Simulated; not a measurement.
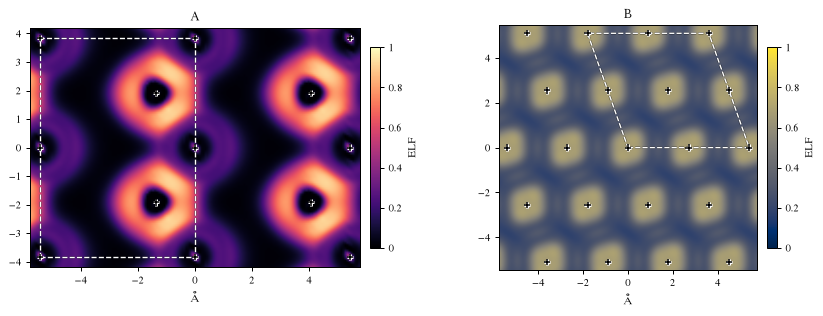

The electron localisation function of 2 systems, each on a plane through atoms (crosses mark nuclei in the plane).

The calculation used an electronic-structure code, DFT PBEsol, scalar-relativistic, plane waves, PAW.

System 1: Pt, the (010) plane of the calculation cell. Space group Im-3m; a cell that goes back to a database of computed crystals (as listed there, or changed since), not necessarily the ambient phase.

```yaml
crystal:
  lattice:
    - [3.12094, 3.12094, 3.12094]
    - [-3.12094, 3.12094, -3.12094]
    - [-3.12094, -3.12094, 3.12094]
  atoms:
    - { symbol: Pt, position: [0.00000, 0.50000, 0.50000] }
    - { symbol: Pt, position: [0.00000, 0.50000, 0.00000] }
    - { symbol: Pt, position: [0.00000, 0.00000, 0.50000] }
    - { symbol: Pt, position: [0.00000, 0.00000, 0.00000] }
    - { symbol: Pt, position: [0.50000, 0.50000, 0.50000] }
    - { symbol: Pt, position: [0.50000, 0.50000, 0.00000] }
    - { symbol: Pt, position: [0.50000, 0.00000, 0.50000] }
    - { symbol: Pt, position: [0.50000, 0.00000, 0.00000] }
```

System 2: GaP, the (011) plane of the conventional cell. Space group F-43m.

```yaml
crystal:
  lattice:
    - [5.43845, 0.00000, 0.00000]
    - [0.00000, 0.00000, -5.43845]
    - [0.00000, 5.43845, 0.00000]
  atoms:
    - { symbol: Ga, position: [0.50000, 0.50000, 0.00000] }
    - { symbol: Ga, position: [0.00000, 0.50000, 0.50000] }
    - { symbol: Ga, position: [0.00000, 0.00000, 0.00000] }
    - { symbol: Ga, position: [0.50000, 0.00000, 0.50000] }
    - { symbol: P, position: [0.75000, 0.75000, 0.25000] }
    - { symbol: P, position: [0.25000, 0.75000, 0.75000] }
    - { symbol: P, position: [0.25000, 0.25000, 0.25000] }
    - { symbol: P, position: [0.75000, 0.25000, 0.75000] }
```

Match each panel to its system.

Panel A is system 2, GaP: the plane holds Ga and P. Ga–P (2.35 Å): the ELF peaks at about 0.90 in the valence shell of P, 0.8 Å from its nucleus, and is about 0.75 at the midpoint. Panel B is system 1, Pt: the plane holds Pt. Pt–Pt (2.70 Å): the ELF is about 0.30 at the midpoint: no localised pair shows between them.

Run times: of two timed runs behind this (PBEsol single point; inputs of 2 to 8 atoms), the shorter took 2.6 s of wall time and the longer 70 s, on one thread of Arm Neoverse V1. Launch command: `dft run input.yaml --threads 1 --pin off --max-ram 2560MiB --backend cpu --events-out ev --progress --plain --runs-dir out`. The hosts were shared, and the program was a development build.
